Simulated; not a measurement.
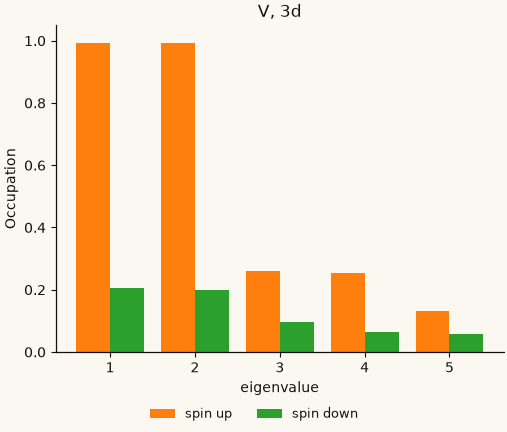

Eigenvalues of the local occupation matrix of the d shell (Löwdin-orthogonalised atomic projectors). System: VClO, space group Pmmn, 6 atoms in the cell, VClO type. DFT PBE+U, scalar-relativistic, plane waves, PAW, Ueff = 3.25 eV on V d, spin-polarised, 6×4×2 k mesh, 420 eV cutoff.

Counting eigenvalues over 0.6 as filled, V has 2 filled d states (d²), 2 up and 0 down; the eigenvalues sum to 3.3. The small eigenvalues come from mixing with neighbours' orbitals.

The k mesh is coarse for this system. Open shells can settle in several states, and this one need not be the lowest.

The PBE+U single point behind this (6 atoms in its input) took 7 s on 4 threads of Arm Neoverse N1, with a peak memory of 0.58 GiB. The host was shared, and the program was a development build.
